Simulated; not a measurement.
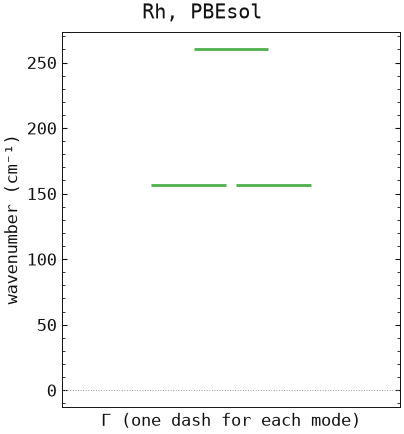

The picture above shows the zone-centre optical phonon frequencies (the three acoustic modes are left out) for Rh, space group P6_3/mmc (No. 194).

The given structure:
```yaml
crystal:
  lattice:
    - [2.67607, 0.00000, 0.00000]
    - [-1.33804, 2.31755, 0.00000]
    - [0.00000, 0.00000, 4.31402]
  atoms:
    - { symbol: Rh, position: [0.66667, 0.33333, 0.75000] }
    - { symbol: Rh, position: [0.33333, 0.66667, 0.25000] }
```

Computed with an electronic-structure code: harmonic phonon frequencies at the zone centre with atoms at rest in the given cell, without the long-range term of polar modes, the three translations left out, imaginary frequencies are negative; plane waves with PAW datasets, Γ-centred k mesh. Level: PBEsol, no spin polarisation.

wave cutoff 420 eV; k mesh 18×18×10; occupations Fermi–Dirac; smearing width 0.15 eV; pressure 5 GPa; phonon method linear response.

This calculation gives: highest mode 260.6 cm⁻¹ and lowest optical mode 156.6 cm⁻¹.

Now the cell is expanded by 3.7 % in volume, to 13.88 Å³/atom, with its shape relaxed. What happens?

The highest mode falls from 260.6 to 236.1 cm⁻¹ (−9.4 %) and the lowest optical mode falls from 156.6 to 147.1 cm⁻¹ (−6.1 %). The shift of the highest mode amounts to a Grüneisen parameter of 2.70.

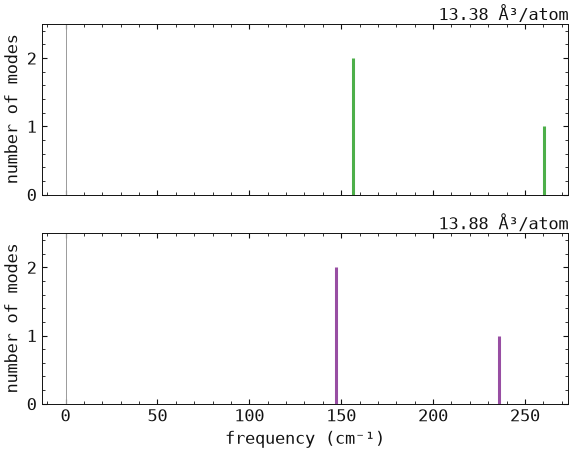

The two results together.

For both, limits of the calculation: metal sensitive to the k mesh.

Run times: of two timed runs behind this (PBEsol phonon), the shorter needed 30 s of wall time and the longer 31 s, on one thread of AMD EPYC 9R45 (Zen 5). Launch command: `dft run input.yaml --threads 1 --pin off --max-ram 3072MiB --backend cpu --events-out ev --progress --plain --runs-dir out`. The hosts were shared with other jobs. The program was a development build.
